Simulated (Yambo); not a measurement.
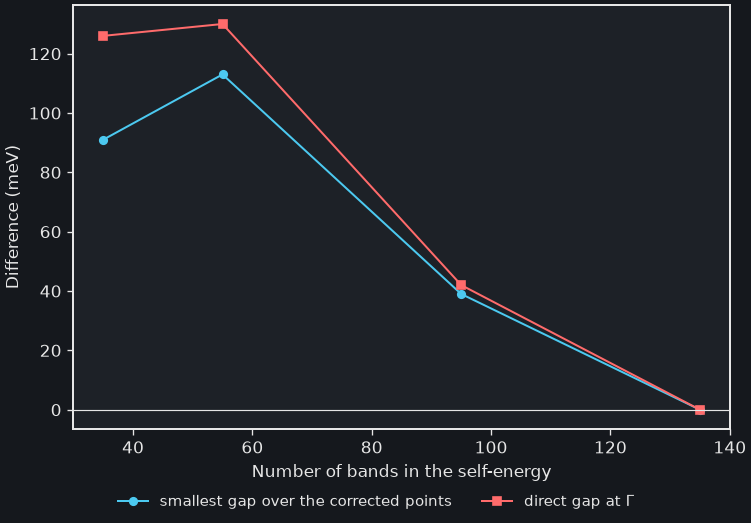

G0W0 gaps of CdI2-type PtS2, space group P-3m1, 3 atoms in the cell (a = 3.543 Å, c = 5.039 Å (hexagonal axes)) as the number of bands in the self-energy is raised, all else fixed. The plot shows differences from the last run. Method: LDA, PseudoDojo 0.4.1 SR LDA standard, no spin polarisation, no spin-orbit coupling, 3×3×4 k mesh, 1034 eV cutoff, fixed occupations (Yambo); in the last run, G0W0 with frequency dependence of W plasmon pole, bands in the response 135, bands in the self-energy 135, cutoff of the response matrix 12 Ry and cutoff of exchange and Vxc 76 Ry.

Which number of bands in the self-energy is enough for 10 meV?

The smallest gap over the corrected points starts +91 meV from the last run and still moves by 39 meV in the last step, from 95 to 135. The direct gap at Γ starts +126 meV from the last run and still moves by 42 meV in the last step, from 95 to 135. This holds at the response cutoff of these runs; a larger one needs more bands. The approach isn't monotonic for the smallest gap over the corrected points.

| number of bands in the self-energy | smallest gap over the corrected points (eV) | direct gap at Γ (eV) |
| --- | --- | --- |
| 35 | 2.057 | 3.606 |
| 55 | 2.079 | 3.610 |
| 95 | 2.005 | 3.522 |
| 135 | 1.966 | 3.480 |

The k mesh is coarse (spacing up to 0.68 Å⁻¹), so the values aren't converged. Spin-orbit coupling is left out, which matters for Pt. The settings that aren't varied aren't converged either.

Cost: 4 timed runs behind this (inputs of 3 atoms) took 17 to 52 s of wall time each, on one thread of Intel Xeon 6975P-C (Granite Rapids). The hosts were shared with other jobs, which can slow a run. The ground-state runs before Yambo's aren't counted.
